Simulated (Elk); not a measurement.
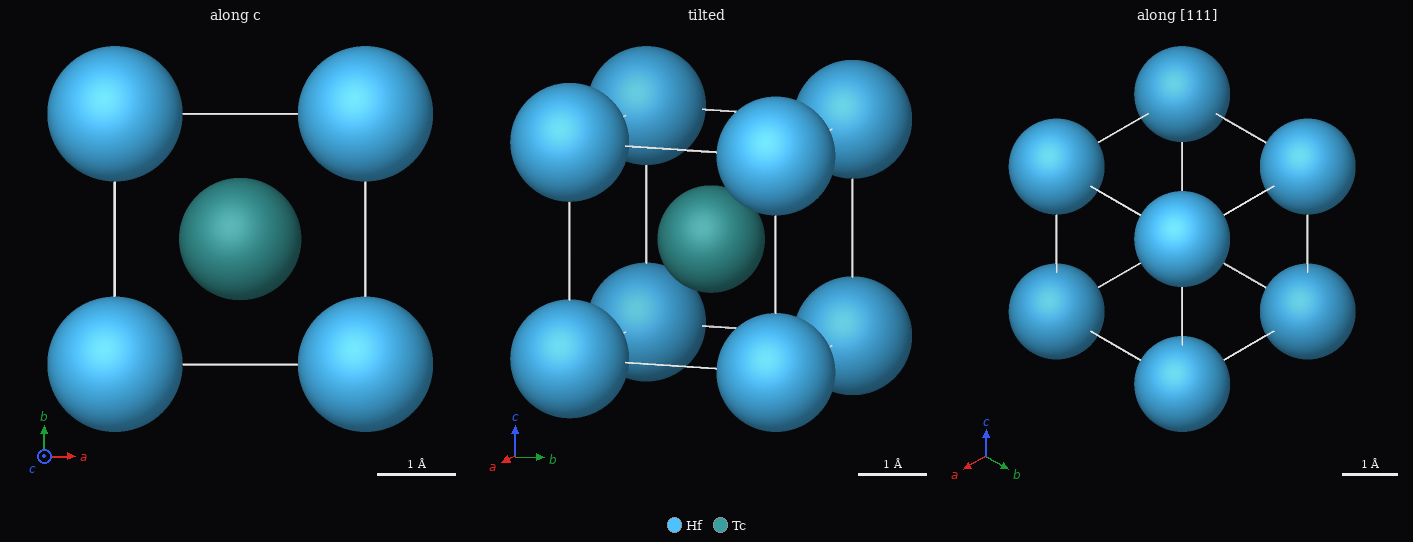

An orthographic spheres-only view of the structure, along the c axis, slightly off an axis and along [111]. The conventional unit cell is outlined; an atom on or near a face, edge or corner is repeated at each equivalent position.

**Formula?**

HfTc. The cell holds 1 Hf, 1 Tc, counting shared atoms by their share.

**What are the crystal system and the lattice centring?**

Primitive cubic.

**Which of the 230 space groups is it?**

Pm-3m (No. 221), with Hf on 1a and Tc on 1b.

**To which structure type does it belong?**

Caesium chloride (CsCl, B2) type.

The structure comes from a structure as deposited in the Crystallography Open Database. The cell was then strained or its atoms displaced on purpose. It went into a calculation with Elk.

Run time: the Elk run behind this (2 atoms in its input) took 44 s (wall time) on one thread (processor not recorded). Command: `OMP_NUM_THREADS=1 elk`.
